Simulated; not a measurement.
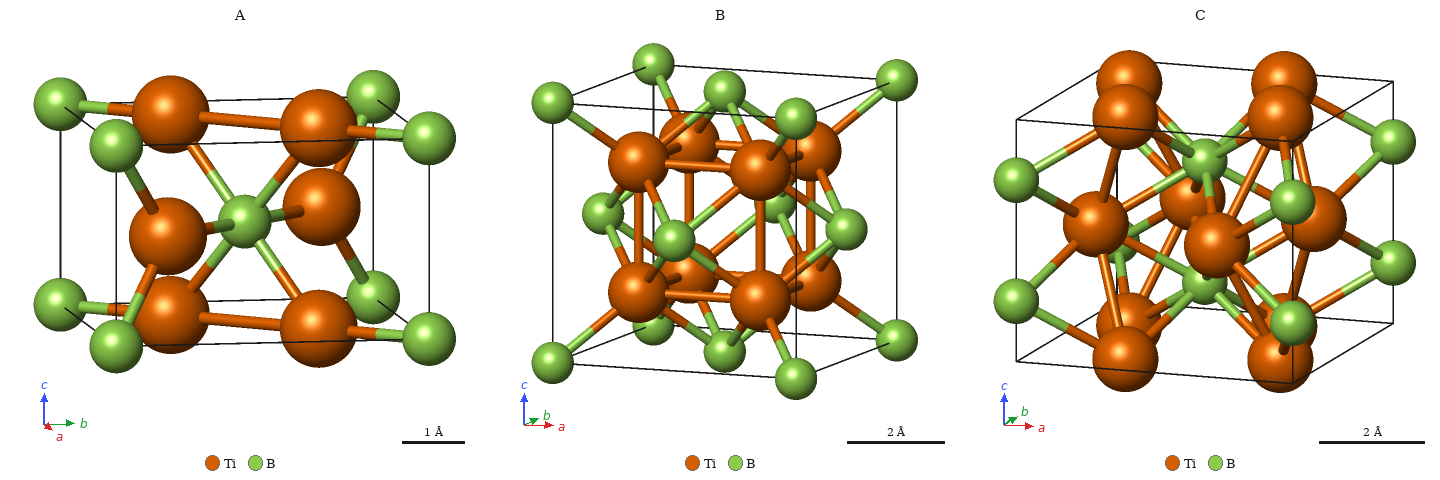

Three structures of Ti2B, each relaxed to rest (conventional cells in solid outline, small ones repeated, each panel with its own scale). Method: DFT PBE, scalar-relativistic, plane waves, PAW, without spin polarisation.

Name the structure in each panel.

A: 6 atoms a cell on a primitive tetragonal lattice, P4_2/mnm; B: antifluorite, Fm-3m; C: 12 atoms a cell on a body-centred tetragonal lattice, I4/mcm.

Which of these is lowest in energy, and how far above it do the others lie?

C, then B (+85 meV/atom) and A (+156 meV/atom), energies at zero smearing.

Collect the results in a table.

| panel | structure | E − E(lowest) (meV/atom) | volume (Å³/atom) | gap (eV) |
| --- | --- | --- | --- | --- |
| C | I4/mcm | 0 | 12.7 | metal |
| B | Fm-3m | 85 | 13.5 | metal |
| A | P4_2/mnm | 156 | 14.7 | metal |

Some of these may be structure types tried for this composition rather than known phases, and the most stable form need not be among them. Gaps are taken on the k-mesh, the band path or extra points of each run.

Time and hardware: 3 timed runs behind this (PBE cell relaxation; inputs of 3 to 6 atoms) took 18 to 62 s of wall time each, on one thread of Arm Neoverse V1 or Arm Neoverse V2. The hosts were shared with other jobs. The program was a development build.
